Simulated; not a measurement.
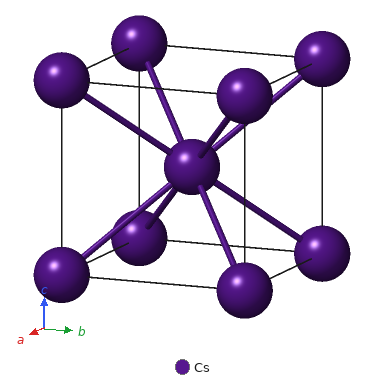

System: Cs, space group Im-3m (No. 229). The picture shows the conventional cell.

The given structure:
```xyz
1
Lattice="-3.0225 3.0225 3.0225 3.0225 -3.0225 3.0225 3.0225 3.0225 -3.0225" Properties=species:S:1:pos:R:3 pbc="T T T"
Cs    0.0000    0.0000    0.0000
```

Input of one of the runs behind the figure:
```
crystal:
  lattice:
    - [-3.0225, 3.0225, 3.0225]
    - [3.0225, -3.0225, 3.0225]
    - [3.0225, 3.0225, -3.0225]
  atoms:
    - { symbol: Cs, position: [0.0, 0.0, 0.0] }
kpoints:
  mp_grid: { grid: [9, 9, 9] }
  band_path:
    path:
      - [0.0, 0.0, 0.0]
      - [0.5, -0.5, 0.5]
      - [0.0, 0.0, 0.5]
      - [0.0, 0.0, 0.0]
      - [0.25, 0.25, 0.25]
      - [0.5, -0.5, 0.5]
      - [0.25, 0.25, 0.25]
      - [0.0, 0.0, 0.5]
    npoints: 8
scf:
  occupations: { method: fermi_dirac, width: 0.05 }
hamiltonian:
  xc: pbe
  pseudopotentials: { kind: paw }
output:
  forces: true
  stress: true
  eigenvalues: true
  efg: { contact_densities: true }
  populations: true
  bader: true
  dos: { projected: true, de: 0.2, e_range: [-14, 8] }
```

Calculation: periodic Kohn-Sham DFT of a crystal at fixed atoms, scaled to the stated factor times the given cell; pressure positive in compression. Level: PBE.

- method: frozen-core PAW
- relativity: scalar
- k mesh: 9×9×9
- occupations: Fermi–Dirac
- smearing width: 0.05 eV
- wave cutoff: 420 eV
- PAW set: soft_2

V(given) is 110.45 Å³/atom.

What does the calculation give for the pressure against V/V(given)? The V/V(given) takes the values 0.941, 0.970, 1.000, 1.030, 1.060.

The pressure falls from 0.282 GPa at V/V(given) 0.941 to −0.006 GPa at 1.060, and changes sign near 1.057. The volume at zero pressure from a fit of the pressures is 117 Å³/atom. The bulk modulus from that fit is 1.96 GPa.

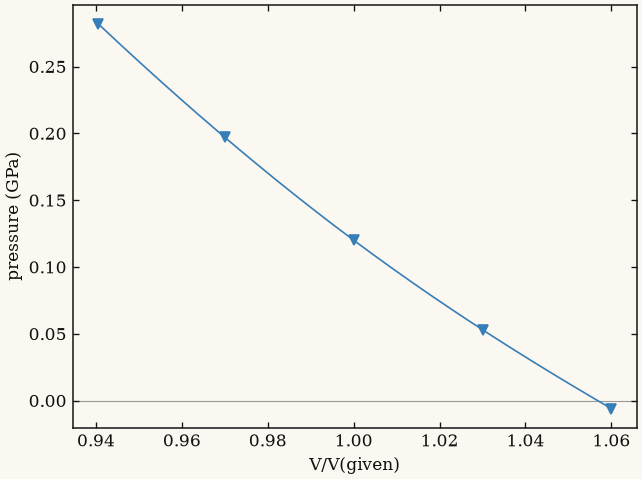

Limits of the calculation: no spin-orbit coupling on heavy atoms.

Run times: 5 timed runs behind this took 2.3 to 7.2 s of wall time each (median 2.3 s), on one thread (processor not recorded). The program was a development build.
